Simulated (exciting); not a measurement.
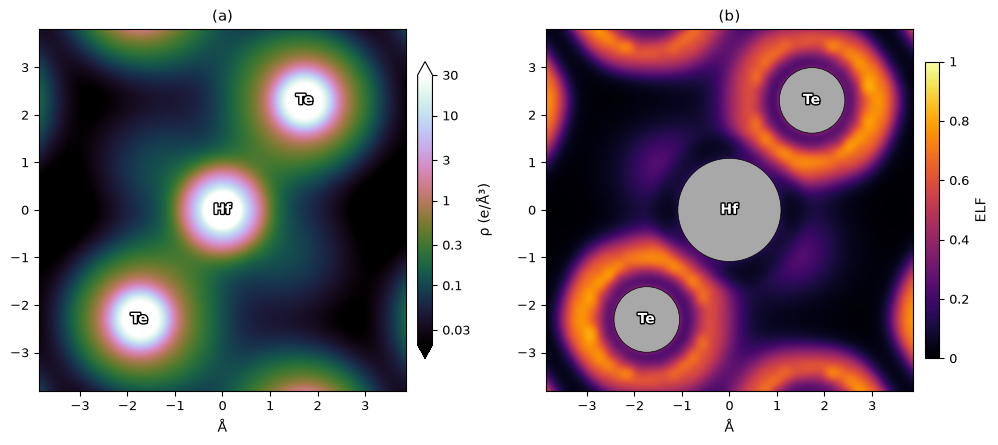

Figure 1: HfTe2. (a) total electron density; (b) ELF on the (110) plane of the conventional cell. Grey discs cover the atomic cores in the ELF map.

Space group P-3m1; a structure from a database of computed crystals, not necessarily the ambient phase.

Theory: Kohn-Sham DFT of a periodic cell, LDA with TS, all-electron LAPW+lo, shipped species files in exciting.

The calculation treats all electrons.

```
CELL_PARAMETERS angstrom
3.99240 0.00000 0.00000
-1.99620 3.45752 0.00000
0.00000 0.00000 7.03236
ATOMIC_POSITIONS crystal
Hf 0.00000 0.00000 0.00000
Te 0.66667 0.33333 0.75270
Te 0.33333 0.66667 0.24730
```

Describe what can be read from this map.

Atoms in the plane: Hf and Te. Hf–Te (2.89 Å): ρ is about 0.35 e/Å³ halfway; the ELF peaks at about 0.70 in the valence shell of Te, 1.3 Å from its nucleus, and is about 0.55 at the midpoint. Between the atoms the lowest density in this plane is 0.008 e/Å³.

Time and hardware: the exciting run behind this (3 atoms in its input) took 3.4 min of wall time on one thread of Intel Xeon 6975P-C (Granite Rapids). The host was shared, so the time is rough.
